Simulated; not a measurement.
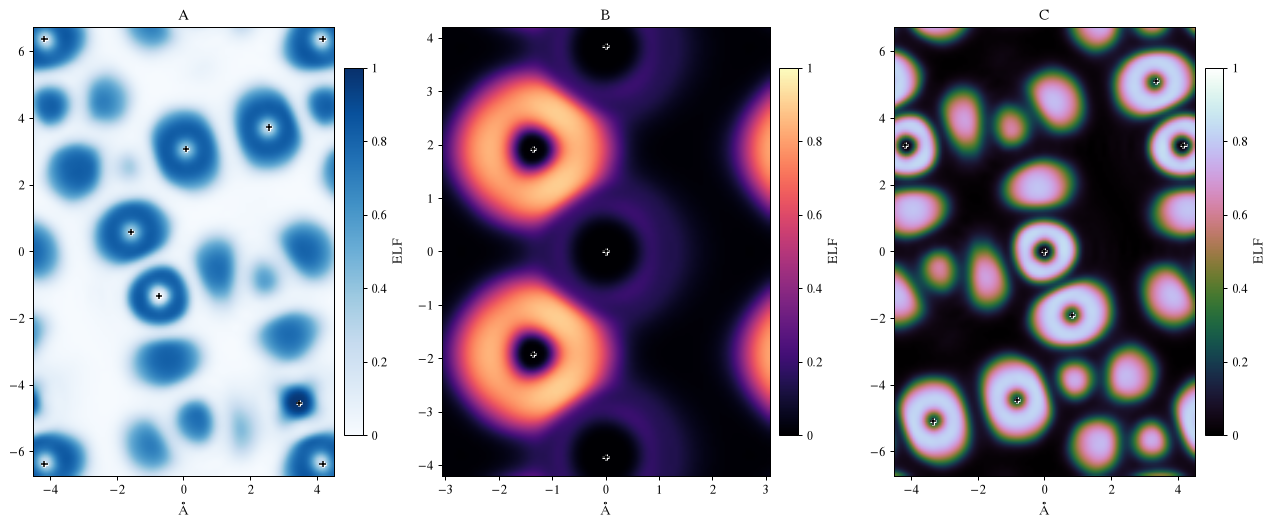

The ELF of 3 systems, each on a plane through atoms (crosses mark nuclei in the plane).

These are results of DFT PBE, scalar-relativistic, plane waves, PAW, not measurements.

System 1: ZrO$_{2}$, the (011) plane of the calculation cell. Space group I4₁/amd; a structure from a database of computed crystals, not necessarily the ambient phase.

System 2: ZnS, the (101) plane of the conventional cell. Space group F-43m.

```yaml
crystal:
  lattice:
    - [5.44296, 0.00000, 0.00000]
    - [0.00000, 0.00000, -5.44296]
    - [0.00000, 5.44296, 0.00000]
  atoms:
    - { symbol: Zn, position: [0.25000, 0.75000, 0.25000] }
    - { symbol: Zn, position: [0.75000, 0.75000, 0.75000] }
    - { symbol: Zn, position: [0.75000, 0.25000, 0.25000] }
    - { symbol: Zn, position: [0.25000, 0.25000, 0.75000] }
    - { symbol: S, position: [0.50000, 0.50000, 0.00000] }
    - { symbol: S, position: [0.00000, 0.50000, 0.50000] }
    - { symbol: S, position: [0.00000, 0.00000, 0.00000] }
    - { symbol: S, position: [0.50000, 0.00000, 0.50000] }
```

System 3: Zr$_{9}$CoO$_{20}$ (cell with a defect), the (011) plane of the calculation cell. Spin-polarised.

```
Co Zr O
1.0
    -2.01560   -6.04680   -5.38020
     6.04680   -2.01560    5.38020
    -6.04680    2.01560    5.38020
Co Zr O
1 9 20
Direct
  0.39968 0.59428 0.79872
  0.20501 0.80236 0.40899
  0.99194 0.98913 0.99482
  0.59129 0.40217 0.19738
  0.80555 0.20232 0.59451
  0.50294 0.25810 0.75210
  0.29375 0.44971 0.35568
  0.10822 0.64843 0.94912
  0.68857 0.03913 0.13777
  0.89857 0.84914 0.54849
  0.39911 0.41981 0.62095
  0.20181 0.59727 0.20544
  0.00866 0.79984 0.79977
  0.59263 0.20170 0.99291
  0.79127 0.99218 0.39027
  0.80874 0.40479 0.79803
  0.59631 0.59708 0.40751
  0.40161 0.77720 0.98687
  0.98869 0.18777 0.19565
  0.20120 0.00887 0.59937
  0.49560 0.46537 0.95473
  0.30025 0.65567 0.56393
  0.10396 0.84689 0.14928
  0.68945 0.24237 0.33915
  0.90064 0.05038 0.74840
  0.50266 0.05747 0.54944
  0.29372 0.24626 0.15221
  0.11183 0.44736 0.73581
  0.68145 0.82784 0.92587
  0.89781 0.65007 0.34956
```

Match each panel to its system.

Panel A is system 3, Zr$_{9}$CoO$_{20}$: the plane holds Co, Zr and O. Co–O (1.95 Å): the ELF peaks at about 0.80 in the valence shell of O, 0.6 Å from its nucleus, and is about 0.25 at the midpoint; no shared electron pair shows on this line. Panel B is system 2, ZnS: the plane holds Zn and S. Zn–S (2.36 Å): the ELF peaks at about 0.90 in the valence shell of S, 0.8 Å from its nucleus, and is about 0.55 at the midpoint. Panel C is system 1, ZrO$_{2}$: the plane holds Zr and O. Zr–O (2.08 Å): the ELF peaks at about 0.85 in the valence shell of O, 0.6 Å from its nucleus, and drops to about 0.20 between the two atoms: no localised pair shows between them.

Wall times: PBE cell relaxation (2 atoms), 7 s on 2 threads of Arm Neoverse V1; PBE single point (30 atoms), 11 s on 4 threads of Arm Neoverse N1; PBE relaxation (30 atoms), 5.5 min on 4 threads of Intel Xeon 6975P-C (Granite Rapids). Launch command of the longest: `dft run input.yaml --threads 4 --pin off --max-ram 10240MiB --backend cpu --events-out ev --progress --plain --runs-dir out`. This isn't a like-for-like benchmark. The hosts were shared, so the times are rough. The program was a development build.
